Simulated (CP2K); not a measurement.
# Mg (Magnesium) (P6_3/mmc) in CP2K: equation of state, part 2 of 2

CP2K 2026.2.

## 5. Single point, PBE, 22.31 Å³/atom (volume scaled by 0.96)

File mg_eos.inp:

```
&GLOBAL
  PROJECT mg_eos
  RUN_TYPE ENERGY_FORCE
  PRINT_LEVEL LOW
&END GLOBAL
&FORCE_EVAL
  METHOD QS
  STRESS_TENSOR ANALYTICAL
  &DFT
    BASIS_SET_FILE_NAME BASIS_MOLOPT_UZH
    POTENTIAL_FILE_NAME POTENTIAL_UZH
    WFN_RESTART_FILE_NAME previous-RESTART.kp
    &MGRID
      CUTOFF 1400
      REL_CUTOFF 60
      NGRIDS 4
    &END MGRID
    &QS
      METHOD GPW
      EPS_DEFAULT 1.0E-10
    &END QS
    &KPOINTS
      SCHEME MONKHORST-PACK 10 10 5
      GAMMA_CENTERED T
      SYMMETRY T
      SYMMETRY_BACKEND SPGLIB
    &END KPOINTS
    &SCF
      SCF_GUESS RESTART
      EPS_SCF 1.0E-6
      MAX_SCF 100
      ADDED_MOS 10
      CHOLESKY OFF
      EPS_EIGVAL 1.0E-7
      &DIAGONALIZATION ON
        ALGORITHM STANDARD
      &END DIAGONALIZATION
      &MIXING ON
        METHOD BROYDEN_MIXING
        ALPHA 0.4
        BETA 1.5
        NBUFFER 8
      &END MIXING
      &SMEAR ON
        METHOD FERMI_DIRAC
        ELECTRONIC_TEMPERATURE [K] 580.226
      &END SMEAR
    &END SCF
    &XC
      &XC_FUNCTIONAL PBE
      &END XC_FUNCTIONAL
    &END XC
    &PRINT
      &KPOINTS ON
      &END KPOINTS
      &MULLIKEN ON
      &END MULLIKEN
      &MO ON
        ENERGIES T
        OCCUPATION_NUMBERS T
        &EACH
          QS_SCF 0
        &END EACH
        ADD_LAST NUMERIC
      &END MO
    &END PRINT
  &END DFT
  &SUBSYS
    &CELL
      A 3.1659257641 0.0000000000 0.0000000000
      B -1.5829628820 2.7417721382 0.0000000000
      C 0.0000000000 0.0000000000 5.1398819084
      PERIODIC XYZ
    &END CELL
    &COORD
      SCALED
      Mg  0.6666666667 0.3333333333 0.7500000000
      Mg  0.3333333333 0.6666666667 0.2500000000
    &END COORD
    &KIND Mg
      BASIS_SET TZVP-MOLOPT-PBE-GTH-q10
      POTENTIAL GTH-PBE-q10
    &END KIND
    &PRINT
      &ATOMIC_COORDINATES ON
      &END ATOMIC_COORDINATES
      &CELL ON
      &END CELL
      &SYMMETRY ON
      &END SYMMETRY
    &END PRINT
  &END SUBSYS
  &PRINT
    &FORCES ON
    &END FORCES
    &STRESS_TENSOR ON
    &END STRESS_TENSOR
  &END PRINT
&END FORCE_EVAL
```

Potentials or basis: POTENTIAL_UZH Mg GTH-PBE-q10; TZVP-MOLOPT-PBE-GTH basis.

Command:

```bash
$ OMP_NUM_THREADS=1 cp2k.psmp -i mg_eos.inp -o mg_eos.out
```

mg_eos.out:

```text

 CP2K| version string:                                       CP2K version 2026.2
 CP2K| Input file name                                                mg_eos.inp

 GLOBAL| Force Environment number                                              1
 GLOBAL| Basis set file name                                    BASIS_MOLOPT_UZH
 GLOBAL| Potential file name                                       POTENTIAL_UZH
 GLOBAL| MM Potential file name                                     MM_POTENTIAL
 GLOBAL| Coordinate file name                                      __STD_INPUT__
 GLOBAL| Method name                                                        CP2K
 GLOBAL| Project name                                                     mg_eos
 GLOBAL| Run type                                                   ENERGY_FORCE
 GLOBAL| FFT library                                                       FFTW3
[... 6 lines left out ...]
 GLOBAL| Total number of message passing processes                             1
 GLOBAL| Number of threads for this process                                    1
 GLOBAL| CPU model name                                                  UNKNOWN

[... 548 lines left out ...]
 # Total charge                             20.000000                  0.000000

 !-----------------------------------------------------------------------------!

 ENERGY| Total FORCE_EVAL ( QS ) energy [hartree]           -126.644769400220810

 FORCES| Atomic forces [hartree/bohr]
 FORCES|   Atom     x               y               z               |f|
 FORCES|      1 -1.46221406E-06  8.42815911E-07 -2.80193849E-09   1.68772523E-06
 FORCES|      2  1.46221414E-06 -8.42816113E-07  2.80172677E-09   1.68772541E-06
 FORCES| Sum     8.88403078E-14 -2.01740572E-13 -2.11719326E-13
 FORCES| Total atomic force                                       3.05641835E-13

 STRESS| Analytical stress tensor [bar]
 STRESS|                        x                   y                   z
 STRESS|      x        1.63313099775E+04  -1.37707754255E+02  -1.14697939311E-07
 STRESS|      y       -1.37707754255E+02   1.61725789252E+04   8.20830136859E-08
 STRESS|      z       -1.14697939311E-07   8.20830136859E-08   3.38667566549E+04
 STRESS| 1/3 Trace                                             2.21235485192E+04
 STRESS| Determinant                                           8.94422520312E+12

 STRESS| Eigenvectors and eigenvalues of the analytical stress tensor [bar]
 STRESS|                        1                   2                   3
 STRESS| Eigenvalues   1.60930032285E+04   1.64108856742E+04   3.38667566549E+04
 STRESS|      x           0.500330469846      0.865834522841     -0.000000000007
 STRESS|      y           0.865834522841     -0.500330469846      0.000000000005
 STRESS|      z          -0.000000000001      0.000000000008      1.000000000000
```

Run time: 19 s. Hardware: 1 thread of Arm Neoverse V1, shared host; peak memory 0.53 GiB.

What came out:

```
Free energy            : -3446.1794 eV
Pressure               : 2.2 GPa
Band gap on the k mesh : none (metal or under the smearing width)
```

Caveat: the basis of atomic orbitals isn't converged, which shifts pressures, moduli and gaps.

## 6. Single point, PBE, 24.17 Å³/atom (volume scaled by 1.04)

Changes to mg_eos.inp since step 5:

```diff
@@ -69,5 +69,5 @@
     &CELL
-      A 3.1659257641 0.0000000000 0.0000000000
-      B -1.5829628820 2.7417721382 0.0000000000
-      C 0.0000000000 0.0000000000 5.1398819084
+      A 3.2515324747 0.0000000000 0.0000000000
+      B -1.6257662373 2.8159097243 0.0000000000
+      C 0.0000000000 0.0000000000 5.2788644417
       PERIODIC XYZ
```

Potentials or basis: POTENTIAL_UZH Mg GTH-PBE-q10; TZVP-MOLOPT-PBE-GTH basis.

Command:

```bash
$ OMP_NUM_THREADS=1 cp2k.psmp -i mg_eos.inp -o mg_eos.out
```

Wall time 20 s (1 thread of Arm Neoverse V1, shared host); peak memory 0.57 GiB.

Results (log left out):

```
Free energy            : -3446.1939 eV
Pressure               : -0.6 GPa
Band gap on the k mesh : none (metal or under the smearing width)
```

Caveat: the basis of atomic orbitals isn't converged, which shifts pressures, moduli and gaps.

## 7. Single point, PBE, 21.84 Å³/atom (volume scaled by 0.94)

Changes to mg_eos.inp since step 6:

```diff
@@ -69,5 +69,5 @@
     &CELL
-      A 3.2515324747 0.0000000000 0.0000000000
-      B -1.6257662373 2.8159097243 0.0000000000
-      C 0.0000000000 0.0000000000 5.2788644417
+      A 3.1437856987 0.0000000000 0.0000000000
+      B -1.5718928494 2.7225982792 0.0000000000
+      C 0.0000000000 0.0000000000 5.1039375022
       PERIODIC XYZ
```

Command:

```bash
$ OMP_NUM_THREADS=1 cp2k.psmp -i mg_eos.inp -o mg_eos.out
```

It took 22 s on 1 thread of Arm Neoverse V1, shared host; peak memory 0.54 GiB.

Results (log left out):

- Free energy: -3446.1640 eV
- Pressure: 3.1 GPa
- Band gap on the k mesh: none (metal or under the smearing width)

Caveat: the basis of atomic orbitals isn't converged, which shifts pressures, moduli and gaps.

## 8. Single point, PBE, 24.63 Å³/atom (volume scaled by 1.06)

Changes to mg_eos.inp since step 7:

```diff
@@ -69,5 +69,5 @@
     &CELL
-      A 3.1437856987 0.0000000000 0.0000000000
-      B -1.5718928494 2.7225982792 0.0000000000
-      C 0.0000000000 0.0000000000 5.1039375022
+      A 3.2722434310 0.0000000000 0.0000000000
+      B -1.6361217155 2.8338459386 0.0000000000
+      C 0.0000000000 0.0000000000 5.3124886887
       PERIODIC XYZ
```

Command:

```bash
$ OMP_NUM_THREADS=1 cp2k.psmp -i mg_eos.inp -o mg_eos.out
```

Run time: 20 s. Hardware: 1 thread of Arm Neoverse V1, shared host; peak memory 0.57 GiB.

Results (log left out):

```yaml
Free_energy: -3446.1888 eV
Pressure: -1.1 GPa
Band_gap_on_the_k_mesh: none (metal or under the smearing width)
```

Caveat: the basis of atomic orbitals isn't converged, which shifts pressures, moduli and gaps.

## 9. Equation of state, PBE

Potentials or basis: POTENTIAL_UZH Mg GTH-PBE-q10; TZVP-MOLOPT-PBE-GTH basis.

This step only gathers the single runs of the series.

Results:

| Quantity | Value |
| --- | --- |
| Equilibrium volume | 23.63 Å³/atom (rough: see the caveat) |
| Bulk modulus at fixed shape and positions | 29 GPa (rough) |

Energy against volume, from the lowest point:
| volume (Å³/atom) | energy (meV/atom) |
| --- | --- |
| 21.843 | 15.85 |
| 22.308 | 8.15 |
| 22.772 | 2.92 |
| 23.237 | 0.93 |
| 23.702 | 0.00 |
| 24.167 | 0.89 |
| 24.631 | 3.46 |

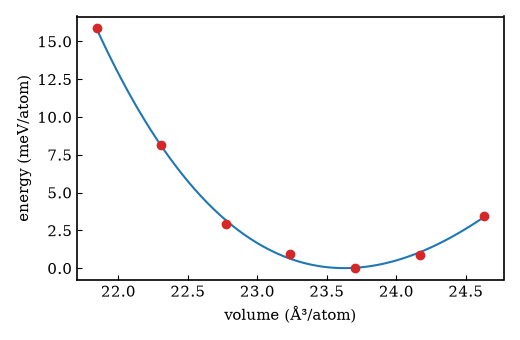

E(V) and its fit.

Caveat: the fit is doubtful: noisy points or a state that changes with volume; the cell was scaled at fixed shape and fractional positions, which overstates the stiffness of a crystal with free parameters, most of all of layers and chains; the basis of atomic orbitals isn't converged, which shifts pressures, moduli and gaps.
